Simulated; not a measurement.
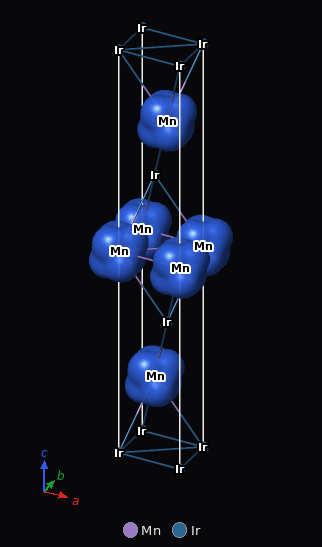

Figure. MnIr. Isosurface of the spin density (up minus down) at +0.05 e/Å³ (blue), seen slightly off an axis. Sticks mark near contacts.

Space group R-3m; a structure from a database of computed crystals, not necessarily the ambient phase; changed on purpose from its base cell (volume × 0.97, shape and atoms relaxed); computed pressure about 10 GPa in this cell; spin-polarised.

All numbers below come from DFT PBEsol, scalar-relativistic, plane waves, PAW.

Core electrons are frozen (PAW), and the valence fields are smoothed inside the atomic spheres.

```
Mn Ir
1.0
     2.60013    0.00000    0.00000
    -1.30006    2.25178    0.00000
     0.00000    0.00000   12.45205
Mn Ir
3 3
Direct
  0.33333 0.66667 0.16667
  0.00000 0.00000 0.50000
  0.66667 0.33333 0.83333
  0.00000 0.00000 0.00000
  0.66667 0.33333 0.33333
  0.33333 0.66667 0.66667
```

Q: Which atoms carry the moments, and with what signs?

A: The largest spin moments sit on Mn: +0.9 μB (×3) in one cell of 6 atoms: parallel main moments, as the calculation's own cell holds one site of this kind. The cell of the calculation (2 atoms) carries 0.9 μB of net spin moment.

Run time: a run of the PBEsol fixed-volume relaxation behind this (2 atoms in its input) took 2.7 min (wall time) on one thread of virtual AMD Turin (Zen 5), with a peak memory of 0.81 GiB. Launch command: `dft run input.yaml --threads 1 --pin off --max-ram 2560MiB --backend cpu --events-out ev --progress --plain --runs-dir out`. The host was shared, so the time is rough. The program was a development build.
